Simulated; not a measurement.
Single-point calculation of TaS2

TaS2 (3 atoms in the cell), computed with DFT PBEsol, scalar-relativistic, plane waves, PAW, spin-polarised.

The structure derives from an entry of the Crystallography Open Database. Figures and captions count atoms from 1; the log counts them from 0 in places.

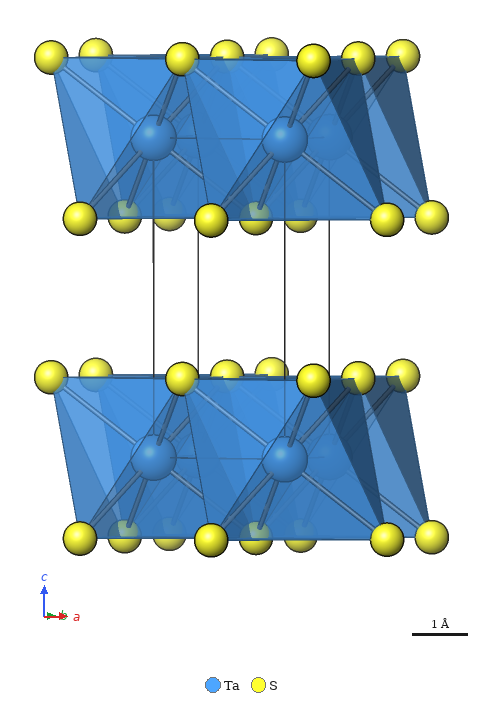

Fig. 1: The structure (polyhedral view of the cell of the calculation, seen at an oblique angle; polyhedra are completed across the faces of the cell). An atom can appear more than once, as a periodic image.

## The input
```yaml
crystal:
  lattice:
    - [3.3500021206, 0.0, 0.0]
    - [-1.6750010603, 2.9011869392, 0.0]
    - [0.0, 0.0, 5.86]
  atoms:
    - { symbol: Ta, position: [0.0, 0.0, 0.0], spin: 1.0 }
    - { symbol: S, position: [0.3333333333, 0.6666666667, 0.25] }
    - { symbol: S, position: [0.6666666667, 0.3333333333, 0.75] }
basis:
  ecutwfc: 420
kpoints:
  mp_grid: { grid: [6, 6, 4] }
hamiltonian:
  xc: pbesol
scf:
  occupations: { method: gaussian, width: 0.1 }
  lower_state_search: "off"
output:
  forces: true
  stress: true
  eigenvalues: true
  populations: true
magnetization:
  spin_polarized: true
```

Hardware: 1 thread of Arm Neoverse V2, 128 GiB of memory available, shared host.

Launched with:
```bash
dft run input.yaml --threads 1 --pin off --max-ram 1228MiB --backend cpu --events-out ev --progress --plain --runs-dir out
```

## Output
```
Engine: dft, aarch64-unknown-linux-gnu
Pseudopotentials: kind: paw
Pseudopotential: Ta, paw, valence charge 13, recommended cutoff 420 eV (normal), Ta.paw
Pseudopotential: S, paw, valence charge 6, recommended cutoff 420 eV (normal), S.paw
Functional definition: PBEsol
  exchange = pbesol_x
  correlation = pbesol_c
Crystal: 3 atoms, lattice volume = 56.953 Å³
Basis set: ecut = 420 eV, 1135 PW (Γ), exchange–correlation on 48×48×80 points (8 copies of the dense FFT grid, shifted against one another)
Bands: 17, of which v1, the nominal top of the filled ones, is band 13 counted from 1 (12 counted from 0)
Symmetry: 12 space group operations
Space group: P-3m1 (ITA 164), of the structure as read, at distance tolerance 3.8e-5 Å
Magnetic group: BNS 164.85 (UNI 1315), of the structure as read, at distance tolerance 3.8e-5 Å
k-points: 24 of 144
Non-local potential: Ta, projectors of the file, l = 0: 3, l = 1: 2, l = 2: 2, l = 3: 1
Non-local potential: S, projectors of the file, l = 0: 2, l = 1: 2, l = 2: 2
PAW form: soft (Blöchl's): semilocal exchange-correlation on the pseudo side does not see the compensation charge
PAW frozen core: Ta, regenerated for the run's functional, and the local potential with it (the file was generated under x = pbe(κ = 0.804, μ = 0.2195149727645171), c = pbe(β = 0.06672455060314922))
PAW frozen core: S, regenerated for the run's functional, and the local potential with it (the file was generated under x = pbe(κ = 0.804, μ = 0.2195149727645171), c = pbe(β = 0.06672455060314922))
PAW one-centre angular grid: Ta, 590 points (default); XC on 64 Gauss nodes
PAW one-centre angular grid: S, 110 points (default); XC on 64 Gauss nodes
Initial density: superposition of atomic densities (chi_scale 0.1, normalization cell, long waves kept (reshape's long-wave potential 0.04 eV rms))
Starting moments: Σ|m| = 1 μB on 1 of 3 sites
Initial wavefunctions: pseudopotential atomic-orbital guess
Functional: x = pbesol(κ = 0.804, μ = 0.12345679012345678), c = pbesol(β = 0.046)
SCF iter   1: F=—  HF=-11579.986039 eV  |F-HF|=—  |Δ(HF+E_count)|=         —  Δρ=3.07e-2 (↑2.88e-2 ↓3.07e-2)  dr2=2.18e0  dr2_m=2.39e-1  M=0.338 μB ∫|m|=0.366 μB  β_m=0.30  ethr=3.10e-3  ⟨swp⟩=5.8  Hψ=4554  notcnv=0
preconditioner: auto → Kerker (q_TF=auto, 2.378 Å⁻¹)  [metal: Δε(μ)=0.013 eV  Ē_g=9.047 eV  σ=0.100 eV  W_gap=0.07  n_scr=10 (ndim 8)  ℏωp=20.3 eV  f_vac=0.000  D(μ)=1.81/eV (n_scr^D=10)]
spin=Collinear: Kerker preconditioning applied to the charge; magnetization (m = ρ↑ − ρ↓) channel mixes plain (no charge-response kernel on spin).
SCF iter   2: F=—  HF=-11579.802947 eV  |F-HF|=—  |Δ(HF+E_count)|=   1.83e-1  Δρ=2.29e-2 (↑2.12e-2 ↓2.29e-2)  dr2=1.39e0  dr2_m=1.26e-1  M=0.310 μB ∫|m|=0.333 μB  β_m=0.30  ethr=3.10e-3  ⟨swp⟩=1.0  Hψ=1200  notcnv=0
SCF iter   3: F=—  HF=-11579.477381 eV  |F-HF|=—  |Δ(HF+E_count)|=   3.26e-1  Δρ=1.24e-2 (↑1.18e-2 ↓1.24e-2)  dr2=7.25e-2  dr2_m=6.28e-2  M=0.309 μB ∫|m|=0.326 μB  β_m=0.30  ethr=3.10e-3  ⟨swp⟩=2.9  Hψ=1406  notcnv=0  defer=2
SCF iter   4: F=—  HF=-11579.484022 eV  |F-HF|=—  |Δ(HF+E_count)|=   6.64e-3  Δρ=8.82e-3 (↑8.60e-3 ↓8.82e-3)  dr2=4.50e-2  dr2_m=3.41e-2  M=0.287 μB ∫|m|=0.302 μB  β_m=0.30  ethr=2.90e-4  ⟨swp⟩=1.1  Hψ=1095  notcnv=0  defer=8
SCF iter   5: F=—  HF=-11579.482784 eV  |F-HF|=—  |Δ(HF+E_count)|=   1.24e-3  Δρ=6.29e-3 (↑6.29e-3 ↓5.87e-3)  dr2=3.03e-3  dr2_m=1.86e-2  M=0.270 μB ∫|m|=0.283 μB  β_m=0.30  ethr=1.80e-4  ⟨swp⟩=2.2  Hψ=1090  notcnv=0  defer=8
SCF iter   6: F=—  HF=-11579.486876 eV  |F-HF|=—  |Δ(HF+E_count)|=   4.09e-3  Δρ=4.64e-3 (↑4.64e-3 ↓4.45e-3)  dr2=1.17e-3  dr2_m=1.03e-2  M=0.253 μB ∫|m|=0.264 μB  β_m=0.30  ethr=1.21e-5  ⟨swp⟩=2.7  Hψ=1187  notcnv=0  defer=8
SCF iter   7: F=—  HF=-11579.489866 eV  |F-HF|=—  |Δ(HF+E_count)|=   2.99e-3  Δρ=3.48e-3 (↑3.25e-3 ↓3.48e-3)  dr2=1.23e-4  dr2_m=5.91e-3  M=0.237 μB ∫|m|=0.247 μB  β_m=0.30  ethr=4.68e-6  ⟨swp⟩=2.2  Hψ=1237  notcnv=0  defer=8
Mixer restart at iter 7: flushing history
spin-set hold released at iteration 7 (site moments contracting): the magnetisation degrees of freedom join the quasi-Newton model from the next iteration; the mixer history was flushed
SCF iter   8: F=—  HF=-11579.491045 eV  |F-HF|=—  |Δ(HF+E_count)|=   1.18e-3  Δρ=2.65e-3 (↑2.52e-3 ↓2.65e-3)  dr2=6.06e-5  dr2_m=3.48e-3  M=0.222 μB ∫|m|=0.231 μB  β_m=0.65  ethr=4.90e-7  ⟨swp⟩=1.9  Hψ=1045  notcnv=0  defer=8
SCF iter   9: F=—  HF=-11579.493475 eV  |F-HF|=—  |Δ(HF+E_count)|=   2.43e-3  Δρ=6.02e-4 (↑5.69e-4 ↓6.02e-4)  dr2=9.13e-6  dr2_m=1.77e-4  M=0.154 μB ∫|m|=0.159 μB  β_m=0.82  ethr=2.42e-7  ⟨swp⟩=3.1  Hψ=1654  notcnv=0  defer=9
SCF iter  10: F=—  HF=-11579.494082 eV  |F-HF|=—  |Δ(HF+E_count)|=   6.07e-4  Δρ=3.61e-4 (↑3.61e-4 ↓3.55e-4)  dr2=2.47e-6  dr2_m=6.64e-5  M=0.108 μB ∫|m|=0.111 μB  β_m=0.91  ethr=3.65e-8  ⟨swp⟩=3.1  Hψ=1824  notcnv=0  defer=9
SCF iter  11: F=—  HF=-11579.494483 eV  |F-HF|=—  |Δ(HF+E_count)|=   4.01e-4  Δρ=1.31e-4 (↑1.31e-4 ↓1.25e-4)  dr2=2.40e-6  dr2_m=8.12e-6  M=0.037 μB ∫|m|=0.037 μB  β_m=0.96  ethr=9.89e-9  ⟨swp⟩=3.8  Hψ=2193  notcnv=0  defer=9
SCF iter  12: F=—  HF=-11579.494527 eV  |F-HF|=—  |Δ(HF+E_count)|=   4.45e-5  Δρ=5.46e-5 (↑5.46e-5 ↓3.66e-5)  dr2=1.96e-6  dr2_m=8.22e-7  M=0.010 μB ∫|m|=0.011 μB  β_m=0.98  ethr=9.60e-9  ⟨swp⟩=3.2  Hψ=1807  notcnv=0  defer=9
SCF iter  13: F=—  HF=-11579.494530 eV  |F-HF|=—  |Δ(HF+E_count)|=   3.07e-6  Δρ=2.29e-5 (↑2.29e-5 ↓2.14e-5)  dr2=2.84e-7  dr2_m=2.24e-7  M=-0.006 μB ∫|m|=0.007 μB  β_m=0.99  ethr=7.84e-9  ⟨swp⟩=3.3  Hψ=1735  notcnv=0  defer=9
iter 14 did not close the SCF: its close was put off for a magnetic moment that had not settled (scf_convergence_deferred on its scf_iter line)
SCF iter  14: F=-11579.494532 eV  HF=-11579.494532 eV  |F-HF|=8.51e-9  |Δ(HF+E_count)|=   1.50e-6  Δρ=3.93e-6 (↑3.83e-6 ↓3.93e-6)  dr2=6.43e-8  dr2_m=2.59e-9  M=-0.001 μB ∫|m|=0.001 μB  β_m=0.99  ethr=4.00e-10  ⟨swp⟩=7.0  Hψ=4099  notcnv=0
iter 15 did not close the SCF: its close was put off for a magnetic moment that had not settled (scf_convergence_deferred on its scf_iter line)
SCF iter  15: F=-11579.494532 eV  HF=-11579.494532 eV  |F-HF|=5.09e-10  |Δ(HF+E_count)|=   3.48e-8  Δρ=2.15e-6 (↑2.15e-6 ↓1.47e-6)  dr2=5.18e-9  dr2_m=1.33e-9  M=0.000 μB ∫|m|=0.000 μB  β_m=1.00  ethr=2.57e-10  ⟨swp⟩=2.7  Hψ=2998  notcnv=0
iter 16 did not close the SCF: its close was put off for a magnetic moment that had not settled (scf_convergence_deferred on its scf_iter line)
SCF iter  16: F=-11579.494532 eV  HF=-11579.494532 eV  |F-HF|=1.26e-10  |Δ(HF+E_count)|=   9.69e-9  Δρ=5.28e-7 (↑5.28e-7 ↓2.97e-7)  dr2=4.17e-10  dr2_m=5.77e-11  M=0.000 μB ∫|m|=0.000 μB  β_m=1.00  ethr=2.07e-11  ⟨swp⟩=2.0  Hψ=2562  notcnv=0
SCF iter  17: F=-11579.494532 eV  HF=-11579.494532 eV  |F-HF|=1.82e-12  |Δ(HF+E_count)|=  3.62e-10  Δρ=1.20e-7 (↑1.20e-7 ↓1.09e-7)  dr2=9.52e-12  dr2_m=5.76e-12  M=0.000 μB ∫|m|=0.000 μB  ethr=1.67e-12  ⟨swp⟩=1.0  Hψ=2382  notcnv=0
WARN: the starting moments were not kept: the SCF closed with an absolute magnetisation of 3.1e-5 μB, where they sum to 1 μB in size (1 site). That is at most 0.1 of that sum. Measured as dr2_m measures the in/out step, that magnetisation stands 1.3e-10 eV from none, at or under the dr2_threshold of 1.0e-7 eV: it is no larger than a step whose dr2_m would equal this threshold. The system may hold no moment; this SCF shows only that its start led to no more than that. To try another start: raise the starting moments (crystal.atoms[].spin, magnetization.per_species, magnetization.initial_magnetization, or on a non-collinear deck that types none of these the spinor_matrix: blocks that start its atoms; where the total moment is fixed, keep their sum and leave initial_magnetization as it is; typed ones take the place of any that the run laid by itself, positive ones on a crystal's lanthanoids without a Hubbard term where scf.initial_density.shell_occupations: [] is typed) or, if the notice of its spin-set hold's release reads "site moments contracting" or "site moments show no strong build", lengthen the hold (scf.mixing.spin_hold: { on: { confirm: 4 } }). Each may lead to a state that holds a moment. A second SCF, from the converged charge density, with the starting moments and any scf.initial_density.shell_occupations laid on it anew, would have followed, and was not run: the deck does not ask for one (magnetization.retry_lost_moments is false, the default). To let it run, set magnetization.retry_lost_moments: true and run the deck again, where that key's refused combinations let it; where memory then withholds it, that run's warning says so.
SCF 1 converged in 17 iterations: F = -11579.494532 eV  dr2 = 9.52e-12
  greatest PAW one-centre occupation: 1.000 electrons in one spin orbital (limit 2), on the Ta atom at site 0 (counted from 0), in its partial waves of l = 0
```

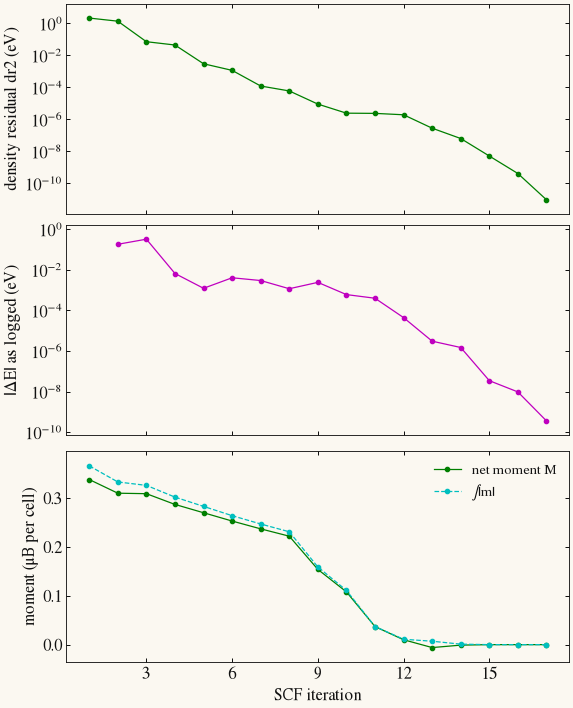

Fig. 2: Convergence of the self-consistent field: density residual dr2, size of the energy change and magnetic moment against the SCF iteration. The residual falls at every step. The net moment goes from 0.3 to 0.0 μB per cell, and ∫|m| falls to zero.

```
SCF converged after 17 iterations
Magnetization: 0.0000 μB (12.5000 up, 12.5000 down)
Absolute magnetization: 0.0000 μB (∫|ρ↑−ρ↓|, with the PAW one-centre terms)
Spin contamination: 0.0000 ħ² per cell (⟨S²⟩ above its minimum at these occupations)
Per-site moments (μB) at R_I (Å): [(1.4246260846059308e-5, 1.000859917970006), (1.4092448436084004e-6, 1.000859917970006), (1.409244843553862e-6, 1.000859917970006)]
Free energy (F): -11579.494532 eV
Harris-Foulkes:  -11579.494532 eV  (|F-HF|=1.82e-12)
Internal energy: -11579.477798 eV  (E = F + TS)
E sigma→0 (E₀):  -11579.486165 eV
Entropy (-TS):   -0.016734 eV (-5.578 meV/atom)
Fermi energy:    10.600896 eV
--- Per-component energies (eV) ---
  E_band       = -187.567645
  E_kinetic    = 582.942163
  E_local      = -1419.499489  (includes V_loc(G=0)·N_el)
  E_nonlocal   = 74.712904
  E_hartree    = 540.192972
  E_xc         = -410.734725
  E_vxc        = -380.488333  (∫ρ·V_xc dr)
  E_paw        = -9441.219714  (= ΣΔE_a)
  E_vpaw       = -125.621046  (= ΣTr[D̂ρ^β])
  E_aug_tail   = 0.000129  (compensation charges beyond the density's cutoff)
  E_ewald      = -1506.209582
  E_core_change = 0.337545  (= ΣΔE_core)
  E_smearing   = -0.016734  (= −TS)
  E_closure    = -0.000000  (closes the sum)
  Σ components = -11579.494532   (vs F -11579.494532, Δ=0.00e0)
--- Forces (eV/Å), atoms counted from 1 ---
  atom   1  Ta    -0.00000000    -0.00000000     0.00000000
  atom   2  S      0.00000000     0.00000000     0.89934981
  atom   3  S     -0.00000000    -0.00000000    -0.89934981
  max |Σ_I F_I| component: 5.78e-19 eV/Å
--- Stress (GPa, compression-positive) ---
        3.313547       0.000000      -0.000000
        0.000000       3.313547      -0.000000
       -0.000000      -0.000000       7.096510
  P = ⅓ Tr σ = 4.5745 GPa (45.745 kbar)
--- Band table (eV; the first three rows and the last of 48) ---
  k-point 0 ↑: bands = ["-58.0449", "-24.5575", "-24.5274", "-24.5274", "-4.5598", "-2.4539", "3.5616", "6.3256", "6.3256", "9.2601", "9.8215", "9.8215", "10.6032", "10.6032", "10.8366", "14.6804", "14.6804"]
  k-point 1 ↑: bands = ["-58.0449", "-24.5576", "-24.5274", "-24.5274", "-4.4412", "-2.6956", "4.0851", "6.3398", "6.3398", "8.0843", "9.7504", "9.7504", "10.5884", "10.5884", "11.4979", "14.8867", "14.8867"]
  k-point 2 ↑: bands = ["-58.0449", "-24.5577", "-24.5274", "-24.5274", "-4.2895", "-2.9605", "4.8372", "6.3543", "6.3543", "6.9848", "9.6821", "9.6821", "10.5731", "10.5731", "11.8260", "15.1080", "15.1080"]
  k-point 23 ↓: bands = ["-58.0298", "-24.7407", "-24.7407", "-24.4889", "-2.3557", "-2.3557", "4.9740", "4.9740", "5.0967", "6.7844", "7.0477", "7.0477", "11.8185", "12.0289", "12.0289", "15.6635", "15.6635"]
--- Löwdin populations: 3 sites ---
  site symbol       q [e]    m [muB]
     0     Ta     12.4742     0.0000
     1      S      6.1633     0.0000
     2      S      6.1633     0.0000
  spilling = 0.007967 (of n_electrons = 25.000000)
```

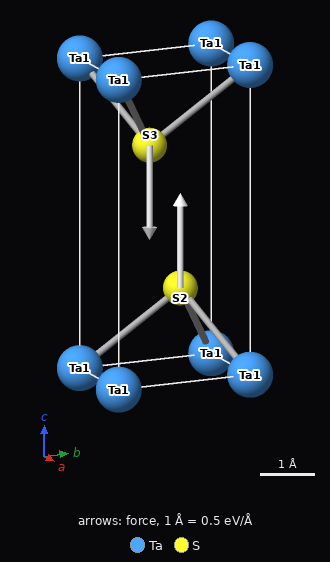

Fig. 3: Forces on the atoms as white arrows (ball-and-stick view of the cell of the calculation, seen slightly off an axis; atoms are numbered from 1 in the order of the input). The largest act on S2, S3 (0.90 eV/Å). The geometry is not a stationary point of this energy.

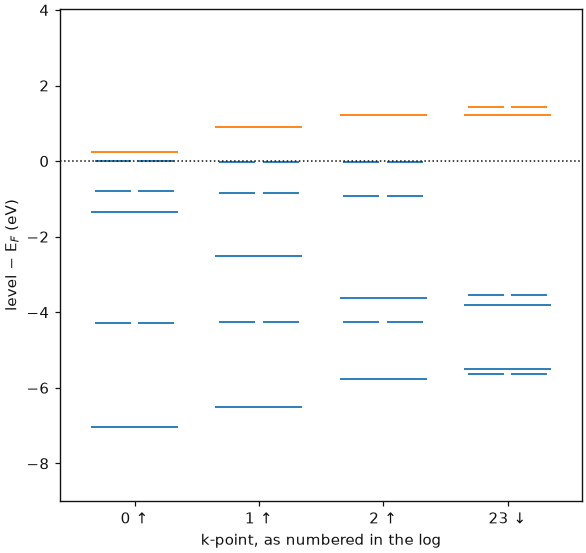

Fig. 4: Kohn–Sham levels near the Fermi level (dotted) at the few k-points that the log prints; levels within 0.02 eV of each other stand side by side. The system is metallic on the full mesh.

## Summary

- outcome: converged
- space group (tolerance 0.01 Å): P-3m1 (164)
- electrons treated: 25
- free energy: −11579.4945 eV
- Fermi energy: 10.601 eV
- gap on the k-point mesh: none (metallic)
- net moment of the cell: 0.00 μB
- integrated absolute moment: 0.00 μB
- pressure: 4.57 GPa
- largest force (length of the vector): 0.899 eV/Å
- wall time: 5 s
- peak memory: 0.31 GiB

## Notes

The program warns: some starting moments were not kept. Spin–orbit coupling is left out, which matters for Ta.
